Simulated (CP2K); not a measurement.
## SnTe: 6 runs along one coordinate

System: SnTe (Fm-3m, 2 atoms in the cell).
Method: Kohn-Sham DFT of a periodic cell, PBEsol, GTH-PBE with UZH-TZVP basis, no spin polarisation (CP2K 2026.2).

The 6 runs differ only in the geometry, by an even scaling of the cell at fixed fractional positions. The structure derives from an entry of the Crystallography Open Database.

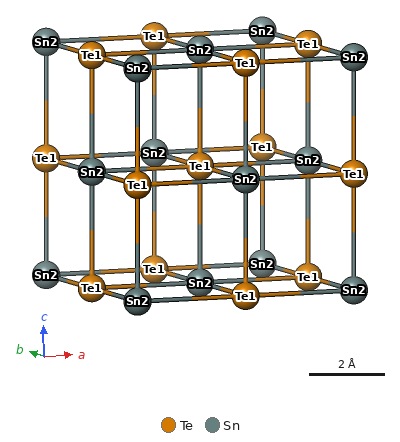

Figure 1. The structure of run 4 (ball-and-stick view of the cell 4 times as large as that of the calculation, set on its symmetry axes, seen slightly off an axis; atoms are numbered from 1 in the order of the input).

**Input of run 4**
```
&GLOBAL
  PROJECT snte_eos
  RUN_TYPE ENERGY_FORCE
  PRINT_LEVEL LOW
&END GLOBAL
&FORCE_EVAL
  METHOD QS
  STRESS_TENSOR ANALYTICAL
  &DFT
    BASIS_SET_FILE_NAME BASIS_MOLOPT_UZH
    POTENTIAL_FILE_NAME POTENTIAL_UZH
    WFN_RESTART_FILE_NAME previous-RESTART.kp
    &MGRID
      CUTOFF 450
      REL_CUTOFF 60
      NGRIDS 5
    &END MGRID
    &QS
      METHOD GPW
      EPS_DEFAULT 1.0E-9
    &END QS
    &KPOINTS
      SCHEME MONKHORST-PACK 7 7 7
      GAMMA_CENTERED T
      SYMMETRY T
      SYMMETRY_BACKEND SPGLIB
    &END KPOINTS
    &SCF
      SCF_GUESS RESTART
      EPS_SCF 1.0E-6
      MAX_SCF 100
      ADDED_MOS 10
      CHOLESKY OFF
      EPS_EIGVAL 1.0E-7
      &DIAGONALIZATION ON
        ALGORITHM STANDARD
      &END DIAGONALIZATION
      &MIXING ON
        METHOD BROYDEN_MIXING
        ALPHA 0.4
        BETA 1.5
        NBUFFER 8
      &END MIXING
      &SMEAR ON
        METHOD FERMI_DIRAC
        ELECTRONIC_TEMPERATURE [K] 116.045
      &END SMEAR
    &END SCF
    &XC
      &XC_FUNCTIONAL
        &GGA_X_PBE_SOL
        &END GGA_X_PBE_SOL
        &GGA_C_PBE_SOL
        &END GGA_C_PBE_SOL
      &END XC_FUNCTIONAL
    &END XC
    &PRINT
      &KPOINTS ON
      &END KPOINTS
      &MULLIKEN ON
      &END MULLIKEN
      &MO ON
        ENERGIES T
        OCCUPATION_NUMBERS T
        &EACH
          QS_SCF 0
        &END EACH
        ADD_LAST NUMERIC
      &END MO
    &END PRINT
  &END DFT
  &SUBSYS
    &CELL
      A 4.4854854299 0.0000000000 0.0000000000
      B 2.2427427150 3.8845443306 0.0000000000
      C 2.2427427150 1.2948481102 3.6623835174
      PERIODIC XYZ
    &END CELL
    &COORD
      SCALED
      Te  0.5000000000 0.5000000000 0.5000000000
      Sn  0.0000000000 0.0000000000 0.0000000000
    &END COORD
    &KIND Te
      BASIS_SET TZVP-MOLOPT-PBE-GTH-q6
      POTENTIAL GTH-PBE-q6
    &END KIND
    &KIND Sn
      BASIS_SET TZVP-MOLOPT-PBE-GTH-q4
      POTENTIAL GTH-PBE-q4
    &END KIND
    &PRINT
      &ATOMIC_COORDINATES ON
      &END ATOMIC_COORDINATES
      &CELL ON
      &END CELL
    &END PRINT
  &END SUBSYS
  &PRINT
    &FORCES ON
    &END FORCES
    &STRESS_TENSOR ON
    &END STRESS_TENSOR
  &END PRINT
&END FORCE_EVAL
```

Command:
```bash
OMP_NUM_THREADS=2 cp2k.psmp -i snte_eos.inp -o snte_eos.out
```

Run 3 differs from it as follows:
```diff
-      A 4.4854854299 0.0000000000 0.0000000000
-      B 2.2427427150 3.8845443306 0.0000000000
-      C 2.2427427150 1.2948481102 3.6623835174
+      A 4.4260680307 0.0000000000 0.0000000000
+      B 2.2130340154 3.8330873535 0.0000000000
+      C 2.2130340154 1.2776957845 3.6138694141
```

**Results, with one run withheld**

| run | volume per atom (Å³) | free energy per atom, from the lowest run given (meV) | pressure (GPa) | gap on the mesh (eV) |
| --- | --- | --- | --- | --- |
| 1 | 29.404 | 48.20 | 5.47 | 0.62 |
| 2 | 30.030 | 29.53 | 4.12 | 0.66 |
| 3 | 30.656 | ? | ? | ? |
| 4 | 31.907 | 1.53 | 0.84 | 0.69 |
| 5 | 32.532 | 0.00 | −0.04 | 0.69 |
| 6 | 33.158 | 1.73 | −0.84 | 0.68 |

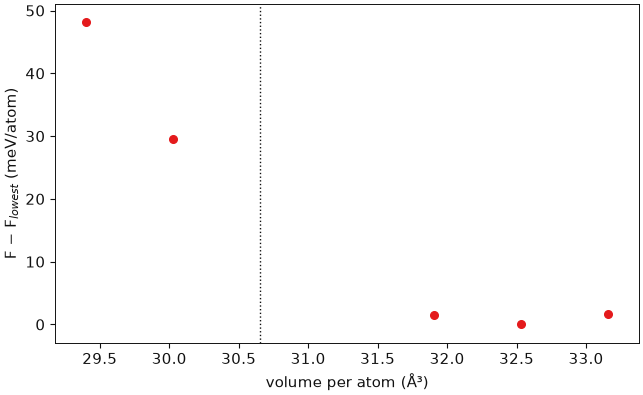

Figure 2. Free energy per atom of the runs given; the dotted line marks run 3.

Fit the runs given and predict run 3.

A cubic polynomial in V^(−2/3) (the Birch–Murnaghan form), fitted to the 5 runs given, misses them by under 0.01 meV per atom. With x = V^(−2/3) − 0.10058 Å⁻², it reads F = 5.9313 + 4975.9 x + 1.0491e+06 x² + 2.5477e+06 x³ (meV per atom). At run 3 it gives 15.86 meV per atom, and the run itself gives 15.86. The slope of the fit gives a pressure −dF/dV of 2.90 GPa there, and the run prints 2.91 GPa. The fit has its minimum at 32.502 Å³ per atom, where V d²F/dV² gives 43.5 GPa: the bulk modulus at this level, since symmetry fixes the shape and the positions. The gap on the mesh lies between 0.62 eV (run 1) and 0.70 eV (run 3); run 3 has 0.70 eV. These are gaps of this functional on this mesh, which can miss the band edges; they aren't the measured gap.

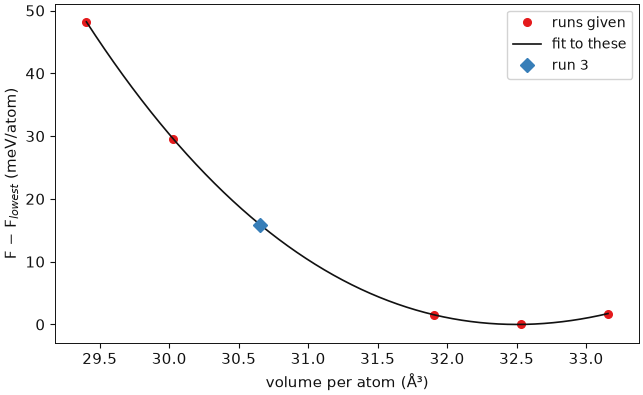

Figure 3. The fit and the withheld run.

**Some lines of the output (run 3)**
```
[...]
 MO| Band gap:            0.025734 a.u.          0.700256 eV
 MO| Band gap:            0.115851 a.u.          3.152477 eV
 MO| Band gap:            0.240521 a.u.          6.544902 eV
 MO| Band gap:            0.242161 a.u.          6.589529 eV
 MO| Band gap:            0.247160 a.u.          6.725556 eV
 MO| Band gap:            0.187192 a.u.          5.093742 eV
 MO| Band gap:            0.080675 a.u.          2.195269 eV
 MO| Band gap:            0.035011 a.u.          0.952695 eV
 MO| Band gap:            0.122359 a.u.          3.329566 eV
 MO| Band gap:            0.178503 a.u.          4.857306 eV
 MO| Band gap:            0.090902 a.u.          2.473559 eV
 MO| Band gap:            0.066252 a.u.          1.802810 eV
 MO| Band gap:            0.109794 a.u.          2.987648 eV
 MO| Band gap:            0.076453 a.u.          2.080380 eV
```

Timing: 6 timed runs behind this (PBEsol single point; inputs of 2 atoms) needed 5.3 to 7.9 s of wall time each (median 7.5 s), on 2 threads of Arm Neoverse V2. The hosts were shared with other jobs.
